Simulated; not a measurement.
Cell and atoms:

```
CELL_PARAMETERS angstrom
7.79745 0.00000 0.00000
0.00000 7.79745 0.00000
0.00000 0.00000 7.79745
ATOMIC_POSITIONS crystal
Cd 0.00000 0.00000 0.00000
Cd 0.23569 0.15642 0.71454
Cd 0.34280 0.84571 0.01239
Cd 0.30136 0.48400 0.88328
La 0.71739 0.46640 0.77527
La 0.52035 0.17798 0.38744
La 0.05470 0.63186 0.20547
La 0.54899 0.84329 0.64687
La 0.06158 0.78321 0.64689
La 0.00392 0.21209 0.36097
La 0.56556 0.56067 0.20572
La 0.60102 0.14501 0.94494
Pd 0.27869 0.19725 0.10346
Pd 0.27329 0.90154 0.36807
Pd 0.84951 0.09197 0.66662
Pd 0.97895 0.34960 0.97648
Pd 0.35906 0.55907 0.52715
Pd 0.80519 0.59823 0.45774
Pd 0.78917 0.92719 0.31634
Pd 0.73281 0.78569 0.98227
```

Question: Characterise the structure given above.

Answer: The structure is one of La2CdPd2. The cell has no symmetry but its translations (space group P1). The atoms show no order inside the cell. The cell comprises 4 formula units: 8 La, 4 Cd, 8 Pd.

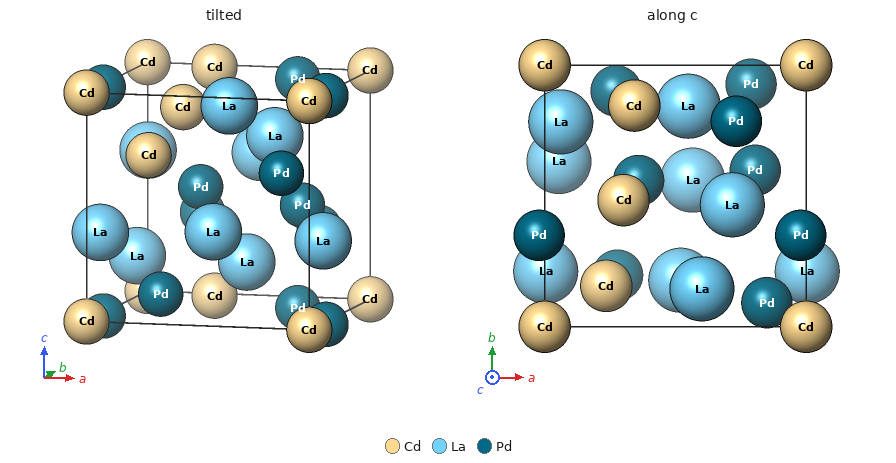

Spheres-only drawing of the structure, looking slightly off an axis and along the c axis. Thin lines show the simulation cell, with boundary atoms drawn in all their periodic places.

It derives from a structure based on an entry of the Materials Project. Earlier steps of the study may have refined or changed the cell and positions. A calculation with the program used it as input.

At this level of theory the cell isn't at rest (force components up to 0.6 eV/Å), so its distances can differ from those at equilibrium, the more so the softer the solid.

Cost: the PBEsol single point behind this (20 atoms in its input) needed 36 s on 8 threads of Arm Neoverse V1, with a peak memory of 4.1 GiB. The command was `dft run input.yaml --threads 8 --pin off --max-ram 14336MiB --backend cpu --events-out ev --progress --plain --runs-dir out`. The host was shared, and the program was a development build.
